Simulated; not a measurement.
# Tb₂SbO₂: what the fields show

```cif
data_structure
_symmetry_space_group_name_H-M 'P 1'
_symmetry_Int_Tables_number 1
_cell_length_a 3.8496
_cell_length_b 3.8496
_cell_length_c 13.3280
_cell_angle_alpha 90.000
_cell_angle_beta 90.000
_cell_angle_gamma 90.000
_cell_volume 197.51
loop_
_atom_site_label
_atom_site_type_symbol
_atom_site_fract_x
_atom_site_fract_y
_atom_site_fract_z
_atom_site_occupancy
Tb1 Tb 0.50000 0.50000 0.16556 1
Tb2 Tb 0.00000 0.00000 0.66556 1
Tb3 Tb 0.00000 0.00000 0.33444 1
Tb4 Tb 0.50000 0.50000 0.83444 1
Sb1 Sb 0.00000 0.00000 0.00000 1
Sb2 Sb 0.50000 0.50000 0.50000 1
O1 O 0.50000 0.00000 0.25000 1
O2 O 0.00000 0.50000 0.75000 1
O3 O 0.00000 0.50000 0.25000 1
O4 O 0.50000 0.00000 0.75000 1
```

Space group I4/mmm; a cell that goes back to a database of computed crystals (as listed there, or changed since), not necessarily the ambient phase; computed pressure about 2 GPa in this cell; the SCF solution may not be the lowest one; no Hubbard U on the f states and no spin–orbit coupling; the program warned that an open shell was started evenly filled; spin-polarised.

All numbers below come from Kohn-Sham DFT of a periodic cell, PBE, built-in PAW.

The density is the valence pseudo-density of a PAW calculation; it isn't the true density close to the nuclei.

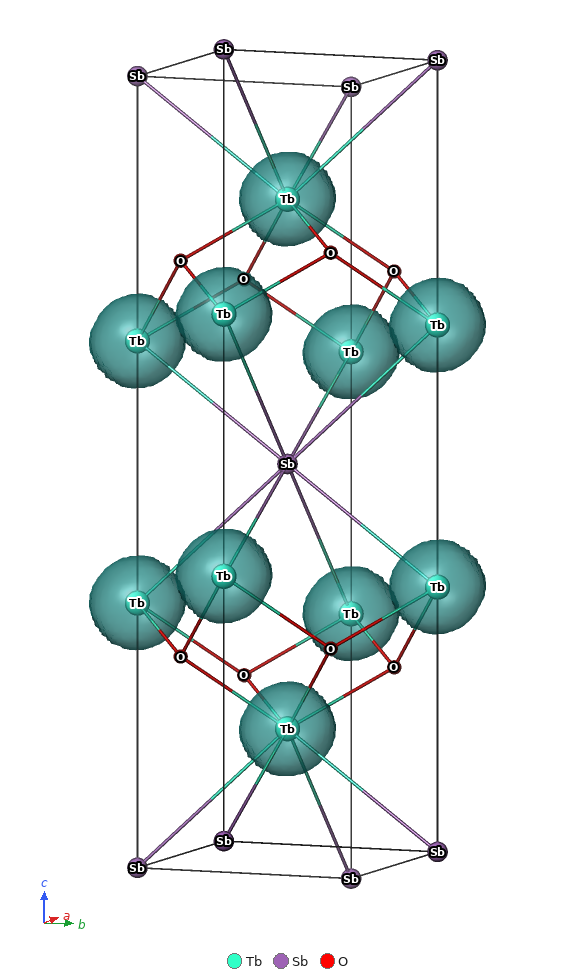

Figure 1. Isosurfaces of the spin density at +0.4 (teal) and −0.4 e/Å³ (pink), seen at an oblique angle. Sticks mark near contacts.

Question: Which atoms carry the moments, and with what signs?

Answer: The largest spin moments sit on Tb: +5.8 μB (×4) in one cell of 10 atoms: parallel moments (a ferromagnetic arrangement) in this solution. The cell of the calculation (5 atoms) carries 11.9 μB of net spin moment. Only one sign reaches the isovalue.

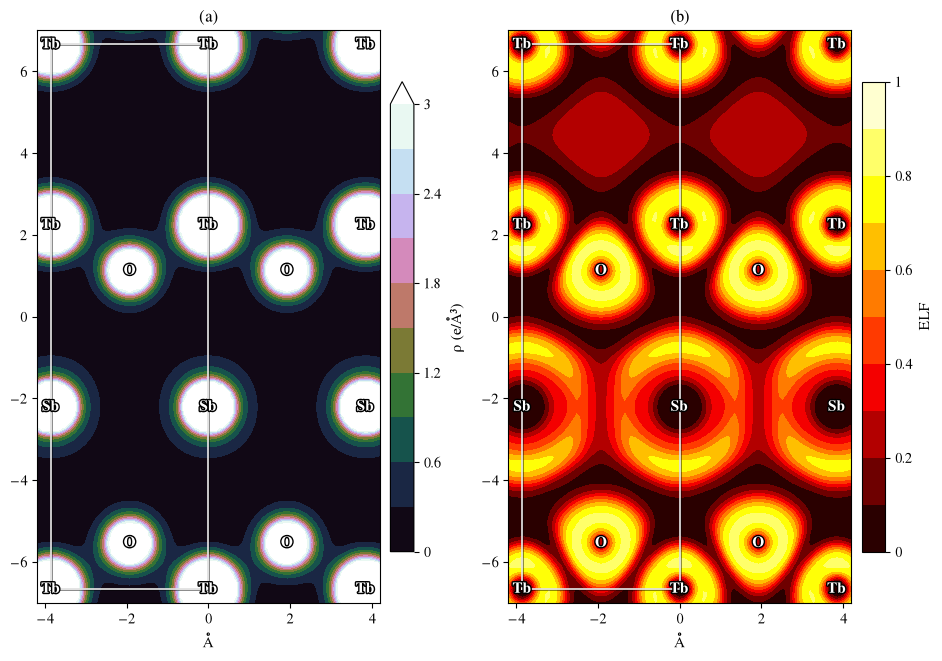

Figure 2. (a) valence charge density (pseudo); (b) ELF on the (010) plane of the conventional cell.

Question: What do the fields say about this system?

Answer: The section cuts through Tb, Sb and O sites. Tb–O (2.23 Å): the density is about 0.56 e/Å³ at the midpoint; the ELF peaks at about 0.80 in the valence shell of O, 0.6 Å from its nucleus, and drops to about 0.20 between the two atoms; no shared electron pair shows on this line. Between the atoms the lowest density in this plane is 0.04 e/Å³. The features right at Tb lie inside the PAW spheres, where the map follows smoothed inner orbitals and isn't to be read closely.

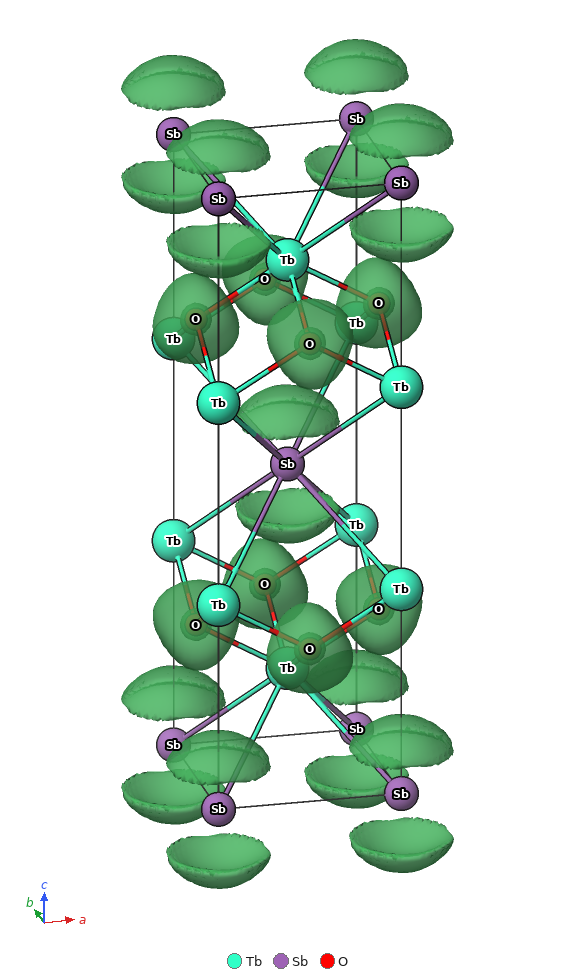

Figure 3. Isosurface of the ELF at 0.65 (green), seen at an oblique angle. Only the valence region is drawn (cores and ρ < 0.01 e/Å³ removed). Sticks mark near contacts.

Question: What do the ELF domains correspond to?

Answer: The ELF exceeds this value in four regions wrapped around O (the valence shell of each) and four pockets between the atoms, centred on no nucleus (multi-centre or interstitial), counted in one cell of 10 atoms. Any copies at cell faces, edges or corners count once. Profiles from the grid: Tb–Sb (3.50 Å): the ELF peaks at about 0.65 in the valence shell of Sb, 1.4 Å from its nucleus, and drops to about 0.10 between the two atoms.

Run time: the PBE single point behind this (5 atoms in its input) took 3.2 min (wall time) on 2 threads of Arm Neoverse V1, with a peak memory of 1.1 GiB. Launch command: `dft run input.yaml --threads 2 --pin off --max-ram 5120MiB --backend cpu --events-out ev --progress --plain --runs-dir out`. The host was shared, so the time is rough. The program was a development build.
